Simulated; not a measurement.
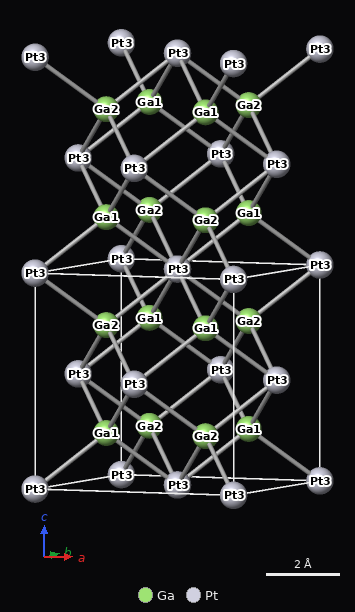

Reference structure: solid Ga$_{2}$Pt (set up in Fm-3m). The picture is a ball-and-stick view of the conventional cell (4 times the calculation's cell), repeated 1 × 1 × 2 with one cell outlined, seen from a free direction. Lengths and directions refer to the drawn axes.

Level of theory: DFT r2SCAN, scalar-relativistic, plane waves, PAW. (plane-wave cutoff 500 eV; k-point mesh 12 × 12 × 12; occupations gaussian; smearing width 0.1 eV; no spin polarisation)

Now this is done to it. The crystal is put under a hydrostatic pressure of 20 GPa. Cell and atoms are relaxed at that pressure.

Input
```yaml
crystal:
  lattice:
    - [0.0, 2.8546528208, 2.8546528208]
    - [2.8546528208, 0.0, 2.8546528208]
    - [2.8546528208, 2.8546528208, 0.0]
  atoms:
    - { symbol: Ga, position: [0.25, 0.25, 0.25] }
    - { symbol: Ga, position: [0.75, 0.75, 0.75] }
    - { symbol: Pt, position: [0.0, 0.0, 0.0] }
basis:
  ecutwfc: 500
kpoints:
  mp_grid: { grid: [12, 12, 12] }
hamiltonian:
  xc: r2scan
scf:
  occupations: { method: gaussian, width: 0.1 }
output:
  forces: true
  stress: true
  eigenvalues: true
relax:
  adjacent_minimum: "off"
  f_tol: 0.008
  max_steps: 50
  cell: { stress_tol: 0.08, p_target: 20.0 }
```

Run as
```bash
dft run input.yaml --threads 1 --pin off --max-ram 2560MiB --backend cpu --events-out ev --progress --plain --runs-dir out
```

What does the calculation give for the changed structure?

The energy rises by 102 meV per atom. Pressure: 0.0 GPa before, 20.0 GPa after. It is metallic before and after. The volume changes by −10.6 %, with a = b = c 5.933 → 5.716 Å (−3.7 %). No atom moves by more than 0.005 Å relative to the cell. Near-neighbour distances before and after: Ga–Pt 2.569 → 2.475 Å. The space group stays Fm-3m (No. 225).

The changed structure in the same view:

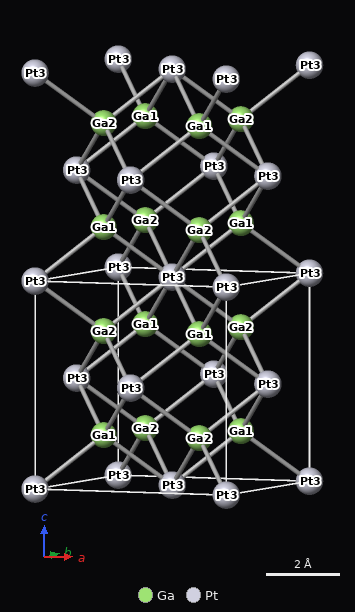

Run time: one of the runs behind this (3 atoms in its input), took 48 s of wall time on one thread of Arm Neoverse V1, with a peak memory of 0.51 GiB. The host was shared, and the program was a development build.
